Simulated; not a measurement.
MnSi53 (cell charge −1, with a compensating background) (cell with a defect)

MnSi53 (cell charge −1, with a compensating background) (cell with a defect), 54 atoms, a = 11.51 Å, b = 11.51 Å, c = 11.51 Å, α = 60.00°, β = 60.00°, γ = 60.00°.

Spin-polarised.

These are results of an electronic-structure code, DFT, PBE, plane-wave PAW, default files, scalar-relativistic, not measurements.

Question: Predict the valence pseudo-density, electron localisation function and spin density between the atoms.

Answer: Si–Si (2.35 Å): ρ is about 0.56 e/Å³ halfway; the ELF peaks at about 0.95 between the atoms; a shared electron pair.
Mn–Si (2.35 Å): the density is about 0.54 e/Å³ at the midpoint; the ELF peaks at about 0.90 in the valence shell of Si, 0.9 Å from its nucleus, and is about 0.70 at the midpoint.
The largest spin moments sit on Mn: +2.7 μB in one cell of 54 atoms: a single local moment. The cell of the calculation (54 atoms) carries 2.7 μB of net spin moment.

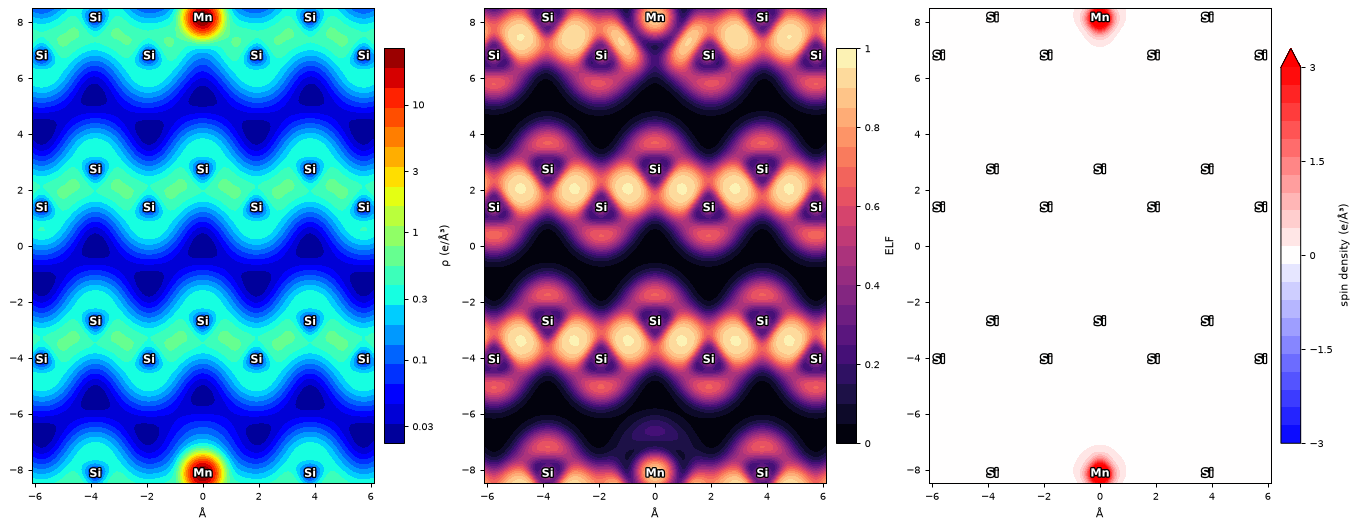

Computed valence pseudo-density, electron localisation function and spin density on the (101̄) plane of the calculation cell, in this order. 

The density is the valence pseudo-density of a PAW calculation; it isn't the true density close to the nuclei.

A run of the calculation behind this (54 atoms in its input) took 51 s of wall time on 4 threads of Arm Neoverse V1, with a peak memory of 4.1 GiB. Launch command: `dft run input.yaml --threads 4 --pin off --max-ram 8192MiB --backend cpu --events-out ev --progress --plain --runs-dir out`. The host was shared, so the time is rough. The program was a development build.
